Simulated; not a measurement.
System: Co4N.

```xyz
5
Lattice="3.7095 0.0000 0.0000 0.0000 3.7095 0.0000 0.0000 0.0000 3.7095" Properties=species:S:1:pos:R:3 pbc="T T T"
Co    1.8548    0.0000    0.0000
Co    0.0000    1.8548    0.0000
Co    0.0000    0.0000    1.8548
Co    1.8548    1.8548    1.8548
N     0.0000    0.0000    0.0000
```

Space group Pm-3m; a cell that goes back to a database of computed crystals (as listed there, or changed since), not necessarily the ambient phase; computed pressure about −13 GPa in this cell; computed without spin polarisation.

These are results of DFT r2SCAN, scalar-relativistic, plane waves, PAW, not measurements.

Q: What will maps of the valence pseudo-density and electron localisation function show?

A: Co–N (1.85 Å): ρ is about 0.92 e/Å³ halfway; the ELF peaks at about 0.80 in the valence shell of N, 0.6 Å from its nucleus, and is about 0.25 at the midpoint.

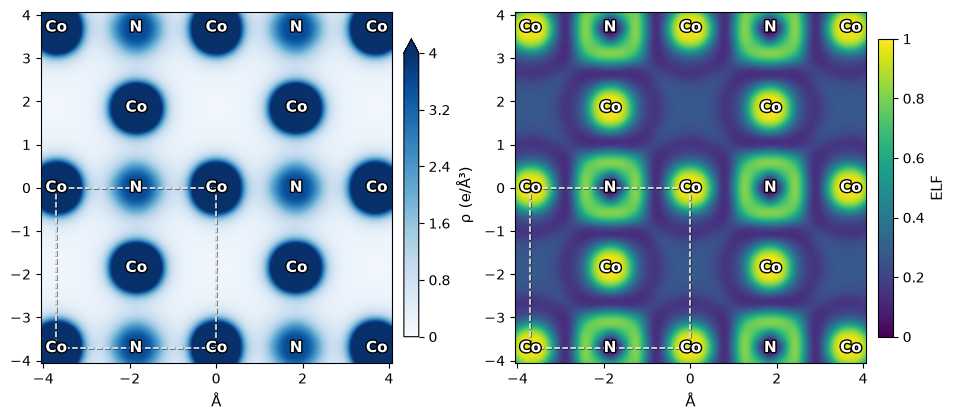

Computed valence pseudo-density and electron localisation function on the (001) plane of the conventional cell, in this order. 

Core electrons are frozen (PAW), and the valence fields are smoothed inside the atomic spheres.

Run time: the r2SCAN single point behind this (5 atoms in its input) took 12 s of wall time on one thread of Intel Xeon 6985P-C (Granite Rapids), with a peak memory of 0.55 GiB. Launch command: `dft run input.yaml --threads 1 --pin off --max-ram 2560MiB --backend cpu --events-out ev --progress --plain --runs-dir out`. The host was shared, and the program was a development build.
